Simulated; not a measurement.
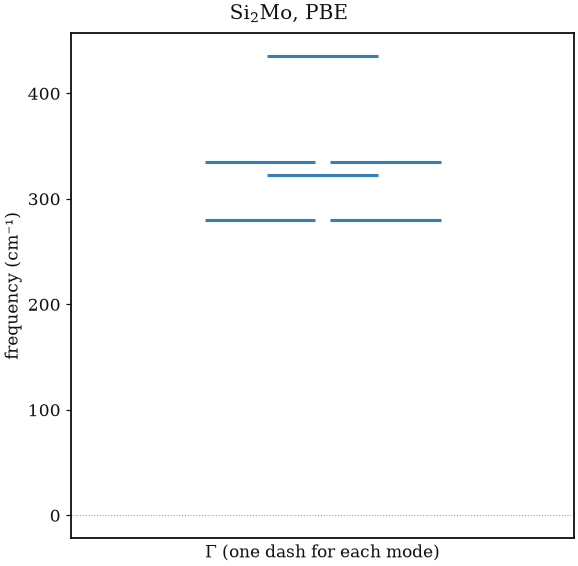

The picture above shows the zone-centre optical phonon frequencies (the three acoustic modes are left out) for Si₂Mo, space group I4/mmm (No. 139).

Structure:
```yaml
crystal:
  lattice:
    - [-1.59502, 1.59502, 3.91247]
    - [1.59502, -1.59502, 3.91247]
    - [1.59502, 1.59502, -3.91247]
  atoms:
    - { symbol: Si, position: [0.33465, 0.33465, 0.00000] }
    - { symbol: Si, position: [0.66535, 0.66535, 0.00000] }
    - { symbol: Mo, position: [0.00000, 0.00000, 0.00000] }
```

Calculation: harmonic phonon frequencies at the zone centre with atoms at rest in the given cell, without the long-range term of polar modes, the three translations left out, imaginary frequencies are negative; plane waves with PAW datasets, Γ-centred k mesh. Level: PBE, no spin polarisation.

- wave cutoff: 420 eV
- k mesh: 18×18×18
- occupations: Fermi–Dirac
- smearing width: 0.15 eV
- pressure: 5 GPa
- phonon method: linear response

This calculation gives: highest mode 435.3 cm⁻¹ and lowest optical mode 280.0 cm⁻¹.

Now the cell is compressed by 2.5 % in volume, to 12.94 Å³/atom, with shape and atoms relaxed (pressure 11 GPa against 5). How do these quantities change?

The highest mode rises from 435.3 to 450.4 cm⁻¹ (+3.5 %) and the lowest optical mode rises from 280.0 to 294.2 cm⁻¹ (+5.1 %). The shift of the highest mode amounts to a Grüneisen parameter of 1.35.

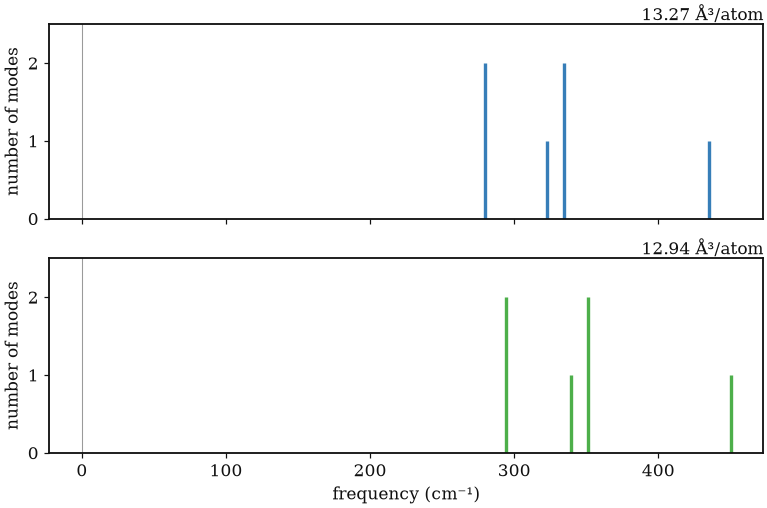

The two results together.

For both, limits of the calculation: metal sensitive to the k mesh.

Run times: of two timed runs behind this (PBE phonon), the shorter needed 3.4 min of wall time and the longer 3.5 min, on one thread of Intel Xeon Platinum 8488C (Sapphire Rapids). Launch command: `dft run input.yaml --threads 1 --pin off --max-ram 3072MiB --backend cpu --events-out ev --progress --plain --runs-dir out`. The hosts were shared with other jobs. The program was a development build.
